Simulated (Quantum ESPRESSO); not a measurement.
**Run report: Cu, projected density-of-states run (part 2 of 2)**

The same run, continued: Cu (1 atom in the cell); Kohn-Sham DFT of a periodic cell, rPW86PBE with rVV10, SSSP 1.3 efficiency PBE, spin-polarised (Quantum ESPRESSO 7.5); cutoff 748.31 eV, 8×8×8 k-mesh, methfessel-paxton of 0.136 eV, collinear spins. The structure derives from an entry of the Crystallography Open Database. The settings are looser than a standard set-up, so the numbers are not reference values.

Geometry of the input (Å; fractional positions):
```
0.0000  1.8075  1.8075
1.8075  0.0000  1.8075
1.8075  1.8075  0.0000
Cu 0.0000  0.0000  0.0000
```

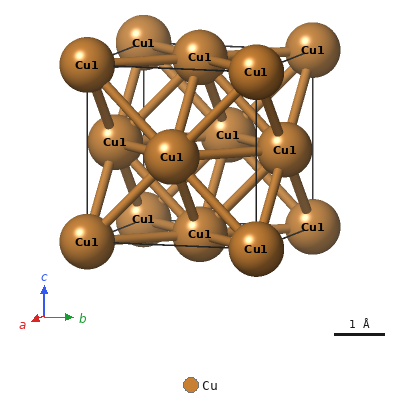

*The input geometry (ball-and-stick view of the cell 4 times as large as that of the calculation, set on its symmetry axes, seen slightly off an axis; atoms are numbered from 1 in the order of the input). An atom can appear more than once, as a periodic image.*

The program's output, continued:
```
     8.2967   8.8829   9.7498  10.3780  11.1855  13.6798  19.4152  25.2858
    28.7951  32.3856  42.0350  46.5092  47.4800  53.3456

          k =-0.0884-0.4419 0.4419 (   545 PWs)   bands (ev):

     8.5477   9.0652   9.5811  10.2785  10.9575  14.8697  17.9614  23.6815
    30.3913  33.0514  45.0555  45.4893  48.7510  50.8505

          k = 0.0000-0.3536 0.3536 (   548 PWs)   bands (ev):

     8.0077   9.2245   9.4291  10.2333  10.5689  12.4467  22.4589  23.5856
    33.1686  34.5165  43.1345  44.1906  45.4600  49.1734

          k = 0.5303-0.0000 0.0000 (   548 PWs)   bands (ev):

     7.7206   8.5219  11.0018  11.0018  11.0386  11.4910  24.1362  26.8742
    26.8742  30.7717  33.1543  54.6433  55.3974  55.3974

          k =-0.0884-0.6187 0.6187 (   546 PWs)   bands (ev):

     8.0231   8.4755  10.6457  10.9190  11.2289  14.0411  21.4479  22.9489
    26.5961  31.5358  35.7743  52.2032  53.7510  58.6271

          k = 0.0000-0.5303 0.5303 (   542 PWs)   bands (ev):

     8.4390   8.6800   9.9945  10.6986  11.0929  17.0721  18.4624  20.4996
    27.8600  32.0686  41.6122  49.5327  50.5015  53.1590

          k =-0.7071 0.0000 0.0000 (   556 PWs)   bands (ev):

     7.8503   8.3253  11.1221  11.2917  11.2917  14.2170  19.8010  25.7902
    25.7902  30.4311  32.8396  55.9221  59.5762  60.9965

          k = 0.3536 0.1768 0.0000 (   549 PWs)   bands (ev):

     6.6846   9.0898   9.7227  10.4142  10.4475  11.2571  26.0668  26.6827
    32.0149  36.6736  38.2896  43.2709  46.8345  50.6797

          k =-0.2652-0.4419 0.6187 (   549 PWs)   bands (ev):

     8.0937   9.1394   9.4535  10.2853  10.9100  12.6017  20.7119  26.1813
    29.0960  36.6688  40.2585  43.8874  47.7160  51.8136

          k =-0.1768-0.3536 0.5303 (   552 PWs)   bands (ev):

     8.4212   9.1289   9.6633  10.1821  11.0886  14.8597  16.9408  26.9657
    27.2237  36.3844  40.1289  47.7746  49.1239  49.6036

          k =-0.1768-0.5303 0.7071 (   553 PWs)   bands (ev):

     8.1274   8.7028   9.8848  10.8399  10.9982  12.9648  23.6616  24.3844
    24.7347  34.9909  37.0193  46.4754  54.5102  56.1769

          k =-0.0884-0.4419 0.6187 (   548 PWs)   bands (ev):

     8.5566   8.8290   9.6285  10.5892  11.1708  16.0710  19.0919  22.4699
    24.7075  36.0616  41.7062  44.5288  50.6868  54.0062

          k = 0.0000-0.3536 0.5303 (   548 PWs)   bands (ev):

     8.7985   8.9969   9.2423  10.4752  11.0023  15.1731  19.9248  21.8076
    26.4348  37.1975  41.8047  45.1338  49.3409  51.8517

          k =-0.7071 0.1768-0.0000 (   540 PWs)   bands (ev):

     8.1761   8.5427  10.3517  10.8715  11.2922  15.8312  20.0974  22.7512
    23.5959  34.4370  36.6502  49.3092  53.4357  58.4891

          k =-0.7071 0.3536 0.0000 (   524 PWs)   bands (ev):

     8.6016   9.2196   9.2196  10.5196  11.2927  18.9445  18.9445  21.0902
    21.3724  41.1878  41.1878  42.0049  46.7396  60.5817

 ------ SPIN DOWN ----------

          k = 0.0000 0.0000 0.0000 (   537 PWs)   bands (ev):

     3.3203   9.7350   9.7350   9.7350  10.5632  10.5632  35.7296  37.9542
    37.9542  37.9542  40.5376  40.5376  40.5376  44.2424

          k = 0.0884 0.0884-0.0884 (   540 PWs)   bands (ev):

     3.8838   9.6239   9.8297   9.8297  10.5341  10.5341  31.5946  36.2190
    36.7313  36.7313  42.5169  42.5483  42.5483  45.4718

          k = 0.1768 0.1768-0.1768 (   549 PWs)   bands (ev):

     5.4459   9.4764   9.8912   9.8912  10.6495  10.6495  25.1705  35.4866
    35.4866  35.4962  41.3372  41.3372  42.4533  46.9027

          k = 0.2652 0.2652-0.2652 (   550 PWs)   bands (ev):

     7.1766   9.7679   9.7679  10.1274  10.9789  10.9789  19.5957  34.5411
    34.8567  34.8567  38.8342  38.8342  42.8054  51.8186

          k =-0.3536-0.3536 0.3536 (   568 PWs)   bands (ev):

     7.6410   9.6974   9.6974  11.1439  11.1439  11.7229  16.4449  34.1255
    34.7025  34.7025  37.8967  37.8967  42.9985  56.4588

          k = 0.1768 0.0000 0.0000 (   544 PWs)   bands (ev):

     4.0698   9.5185   9.9147   9.9147  10.3717  10.6435  33.8572  33.9631
    33.9631  35.7957  40.6077  44.0326  45.0333  45.0333

          k = 0.2652 0.0884-0.0884 (   553 PWs)   bands (ev):

     5.3009   9.3029   9.9449  10.0611  10.4438  10.7675  27.6287  32.1664
    33.6359  35.9953  38.8381  43.6693  46.0008  47.0390

          k = 0.3536 0.1768-0.1768 (   543 PWs)   bands (ev):

     7.0831   9.3359   9.7044   9.9996  11.0375  11.1871  21.6954  31.4476
    32.2549  33.7809  42.4352  43.0754  43.3408  47.4620

          k =-0.2652-0.4419 0.4419 (   551 PWs)   bands (ev):

     7.9026   9.4956   9.8870  10.0758  11.1556  12.8746  17.1331  30.2195
    31.9481  33.5629  41.3093  41.8315  45.9252  50.4004

          k =-0.1768-0.3536 0.3536 (   547 PWs)   bands (ev):

     7.7948   9.5682   9.8861   9.9274  10.9358  12.3156  18.3995  29.0500
    33.7417  34.4247  40.2051  41.4072  46.8039  50.7275

          k =-0.0884-0.2652 0.2652 (   551 PWs)   bands (ev):

     6.5160   9.3375   9.7771  10.0166  10.5086  11.2267  23.5910  28.9645
    36.3489  36.7253  39.9918  40.4677  45.2922  47.2297

          k = 0.0000-0.1768 0.1768 (   553 PWs)   bands (ev):

     4.7874   9.4447   9.9088   9.9893  10.3539  10.7366  29.5244  30.1692
    38.3663  39.3938  40.0033  40.6869  41.3799  46.5371

          k = 0.3536 0.0000 0.0000 (   560 PWs)   bands (ev):

     6.0910   9.0101  10.0922  10.4050  10.4050  10.8394  29.7951  29.7951
    31.1772  31.8702  34.5884  50.3091  50.3091  50.7268

          k = 0.4419 0.0884-0.0884 (   547 PWs)   bands (ev):

     7.4113   8.8166   9.9133  10.4970  11.0639  11.3294  24.6569  27.8873
    28.6043  32.3017  36.7550  48.8303  49.1299  52.8581

          k =-0.1768-0.5303 0.5303 (   550 PWs)   bands (ev):

     8.2967   8.8829   9.7498  10.3780  11.1855  13.6798  19.4152  25.2858
    28.7951  32.3856  42.0350  46.5092  47.4800  53.3456

          k =-0.0884-0.4419 0.4419 (   545 PWs)   bands (ev):

     8.5477   9.0652   9.5811  10.2785  10.9575  14.8697  17.9614  23.6815
    30.3914  33.0514  45.0555  45.4893  48.7510  50.8505

          k = 0.0000-0.3536 0.3536 (   548 PWs)   bands (ev):

     8.0077   9.2245   9.4291  10.2333  10.5689  12.4467  22.4589  23.5857
    33.1686  34.5165  43.1345  44.1907  45.4600  49.1734

          k = 0.5303-0.0000 0.0000 (   548 PWs)   bands (ev):

     7.7207   8.5219  11.0018  11.0018  11.0387  11.4910  24.1362  26.8742
    26.8742  30.7717  33.1543  54.6433  55.3974  55.3974

          k =-0.0884-0.6187 0.6187 (   546 PWs)   bands (ev):

     8.0231   8.4755  10.6457  10.9190  11.2290  14.0411  21.4479  22.9489
    26.5961  31.5358  35.7743  52.2032  53.7510  58.6273

          k = 0.0000-0.5303 0.5303 (   542 PWs)   bands (ev):

     8.4390   8.6800   9.9945  10.6986  11.0929  17.0721  18.4624  20.4996
    27.8600  32.0686  41.6122  49.5327  50.5015  53.1590

          k =-0.7071 0.0000 0.0000 (   556 PWs)   bands (ev):

     7.8503   8.3253  11.1221  11.2917  11.2917  14.2170  19.8010  25.7902
    25.7902  30.4311  32.8396  55.9221  59.5762  60.9965

          k = 0.3536 0.1768 0.0000 (   549 PWs)   bands (ev):

     6.6846   9.0898   9.7227  10.4142  10.4476  11.2571  26.0668  26.6827
    32.0149  36.6736  38.2896  43.2709  46.8345  50.6797

          k =-0.2652-0.4419 0.6187 (   549 PWs)   bands (ev):

     8.0938   9.1394   9.4535  10.2853  10.9100  12.6018  20.7119  26.1813
    29.0960  36.6688  40.2585  43.8874  47.7160  51.8136

          k =-0.1768-0.3536 0.5303 (   552 PWs)   bands (ev):

     8.4212   9.1289   9.6633  10.1821  11.0886  14.8597  16.9408  26.9658
    27.2237  36.3844  40.1289  47.7746  49.1239  49.6037

          k =-0.1768-0.5303 0.7071 (   553 PWs)   bands (ev):

     8.1274   8.7028   9.8848  10.8400  10.9982  12.9648  23.6616  24.3844
    24.7347  34.9909  37.0193  46.4754  54.5103  56.1769

          k =-0.0884-0.4419 0.6187 (   548 PWs)   bands (ev):

     8.5566   8.8290   9.6286  10.5893  11.1708  16.0711  19.0919  22.4699
    24.7075  36.0616  41.7063  44.5288  50.6868  54.0062

          k = 0.0000-0.3536 0.5303 (   548 PWs)   bands (ev):

     8.7985   8.9969   9.2423  10.4752  11.0023  15.1731  19.9248  21.8076
    26.4348  37.1975  41.8048  45.1338  49.3410  51.8517

          k =-0.7071 0.1768-0.0000 (   540 PWs)   bands (ev):

     8.1761   8.5427  10.3517  10.8715  11.2922  15.8312  20.0974  22.7512
    23.5959  34.4370  36.6502  49.3092  53.4357  58.4891

          k =-0.7071 0.3536 0.0000 (   524 PWs)   bands (ev):

     8.6016   9.2196   9.2196  10.5196  11.2927  18.9445  18.9445  21.0902
    21.3724  41.1878  41.1878  42.0049  46.7396  60.5817

     the Fermi energy is    12.6682 ev

!    total energy              =    -215.05320137 Ry
     total all-electron energy =     -3311.932967 Ry
     estimated scf accuracy    <          5.3E-12 Ry
     smearing contrib. (-TS)   =      -0.00002931 Ry
     internal energy E=F+TS    =    -215.05317206 Ry

     The total energy is F=E-TS. E is the sum of the following terms:
     one-electron contribution =     -27.98367216 Ry
     hartree contribution      =      30.54867736 Ry
     xc contribution           =     -44.83758126 Ry
     ewald contribution        =     -81.20905878 Ry
     one-center paw contrib.   =     -91.57153722 Ry

     total magnetization       =     0.00 Bohr mag/cell
     absolute magnetization    =     0.00 Bohr mag/cell

     convergence has been achieved in  11 iterations

     Forces acting on atoms (cartesian axes, Ry/au):

     atom    1 type  1   force =     0.00000000    0.00000000    0.00000000

     Total force =     0.000000     Total SCF correction =     0.000000

     Computing stress (Cartesian axis) and pressure

          total   stress  (Ry/bohr**3)                   (kbar)     P=       40.50
   0.00027530   0.00000000  -0.00000000           40.50        0.00       -0.00
   0.00000000   0.00027530  -0.00000000            0.00       40.50       -0.00
  -0.00000000  -0.00000000   0.00027530           -0.00       -0.00       40.50

=------------------------------------------------------------------------------=
   JOB DONE.
=------------------------------------------------------------------------------=
```

File projwfc.out:
```
This program is part of the open-source Quantum ESPRESSO suite
     for quantum simulation of materials; please cite
         "P. Giannozzi et al., J. Phys.:Condens. Matter 21 395502 (2009);
         "P. Giannozzi et al., J. Phys.:Condens. Matter 29 465901 (2017);
         "P. Giannozzi et al., J. Chem. Phys. 152 154105 (2020);
          URL
     in publications or presentations arising from this work. More details at

     ./tmp/pwscf.save/
     file Cu.paw.z_11.ld1.psl.v1.0.0-low.upf: wavefunction(s)  4S 3D renormalized

     IMPORTANT: XC functional enforced from input :
     Exchange-correlation= RVV10
                           (   1   4  13   4  26   0   0)
     Any further DFT definition will be discarded
     Please, verify this is what you really want

     G-vector sticks info
     --------------------
     sticks:   dense  smooth     PW     G-vecs:    dense   smooth      PW
     Sum         703     361    121                12387     4477     869

     Using Slab Decomposition

Carrying out rVV10 run using the following parameters:
Nqs =      20    Nr_points =    1024   r_max =   100.000
b_value =  6.30000    beta =  0.00901
     q_mesh =  0.00010000  0.00030000  0.00058939  0.00100810
               0.00161396  0.00249058  0.00375900  0.00559430
               0.00824984  0.01209221  0.01765183  0.02569619
               0.03733578  0.05417739  0.07854596  0.11380545
               0.16482331  0.23864234  0.34545298  0.50000000

Gradients computed in Reciprocal space

     Optimized tetrahedron method (read from file)
     [opt_tetra]  Optimized tetrahedron method is used.

     Calling projwave ....

  Problem Sizes
  natomwfc =            9
  nbnd     =           14
  nkstot   =          144
  npwx     =          568
  nkb      =           18

     Atomic states used for projection
     (read from pseudopotential files):

     state #   1: atom   1 (Cu ), wfc  1 (l=0 m= 1)
     state #   2: atom   1 (Cu ), wfc  2 (l=1 m= 1)
     state #   3: atom   1 (Cu ), wfc  2 (l=1 m= 2)
     state #   4: atom   1 (Cu ), wfc  2 (l=1 m= 3)
     state #   5: atom   1 (Cu ), wfc  3 (l=2 m= 1)
     state #   6: atom   1 (Cu ), wfc  3 (l=2 m= 2)
     state #   7: atom   1 (Cu ), wfc  3 (l=2 m= 3)
     state #   8: atom   1 (Cu ), wfc  3 (l=2 m= 4)
     state #   9: atom   1 (Cu ), wfc  3 (l=2 m= 5)

[... projections at each k point ...]
Lowdin Charges:

     Atom #   1: total charge =  10.9919, s =  0.3544, p =  1.0204, d =  9.6171,
                 spin up      =   5.4960, s =  0.1772,
                 spin up      =   5.4960, p =  0.5102, pz=  0.1701, px=  0.1701, py=  0.1701,
                 spin up      =   5.4960, d =  4.8086, dz2=  0.9712, dxz=  0.9554, dyz=  0.9554, dx2-y2=  0.9712, dxy=  0.9554,
                 spin down    =   5.4960, s =  0.1772,
                 spin down    =   5.4960, p =  0.5102, pz=  0.1701, px=  0.1701, py=  0.1701,
                 spin down    =   5.4960, d =  4.8086, dz2=  0.9712, dxz=  0.9554, dyz=  0.9554, dx2-y2=  0.9712, dxy=  0.9554,
                 polarization =   0.0000, s =  0.0000, p =  0.0000, d =  0.0000,
     Spilling Parameter:   0.0007

=------------------------------------------------------------------------------=
   JOB DONE.
=------------------------------------------------------------------------------=
```

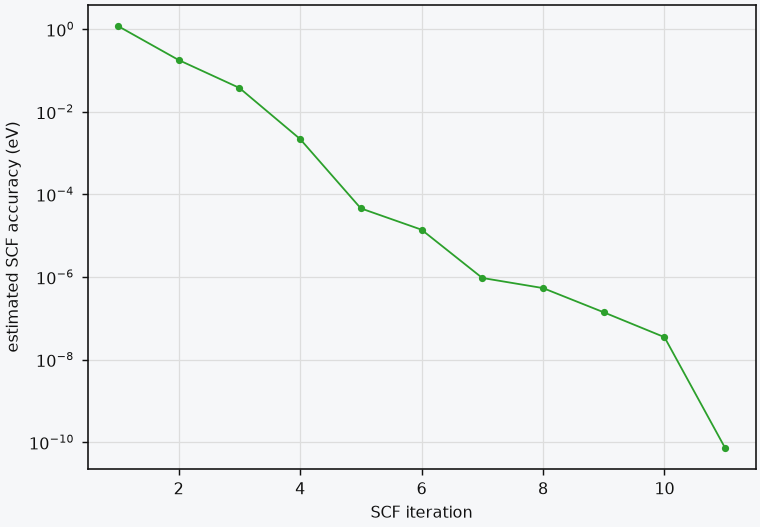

*Convergence of the self-consistent field: estimated SCF accuracy against the iteration.*

The field takes 11 iterations in all.

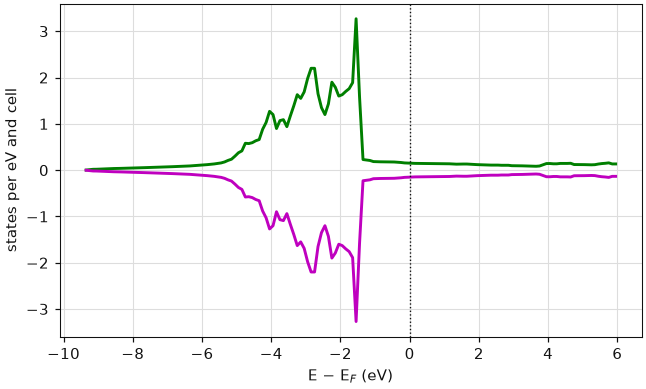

*Density of states from the levels on the mesh of the run, whose fine structure reflects that mesh, with energies from the Fermi level of the run (spin down drawn downwards).*

At the top of the window the curve may fall because the computed bands end.

Summary:

| quantity | value |
| --- | --- |
| outcome | converged |
| space group (tolerance 0.01 Å) | Fm-3m (225) |
| electrons treated | 11 |
| free energy | −2925.9479 eV |
| Fermi energy | 12.668 eV |
| gap on the k-point mesh | none (metallic) |
| net moment of the cell | 0.00 μB |
| integrated absolute moment | 0.00 μB |
| pressure | 4.05 GPa |
| largest force (length of the vector) | under 0.001 eV/Å |
| wall time | 30 s |
| peak memory | 0.1 GiB |

Remarks:

Settings chosen away from the usual ones: mixing_mode set to local-TF; k set to [8, 8, 8] (from [13, 13, 13]). The settings depart from the standard set-up of this series, which can bear on the numbers. Further notes kept with the run: potentials made for another functional. Points of doubt noted for this run: coarse mesh; potentials made for another functional.

Hardware used: one thread of Intel Xeon at 2.8 GHz (Skylake/Cascade Lake). The host was shared with other jobs.
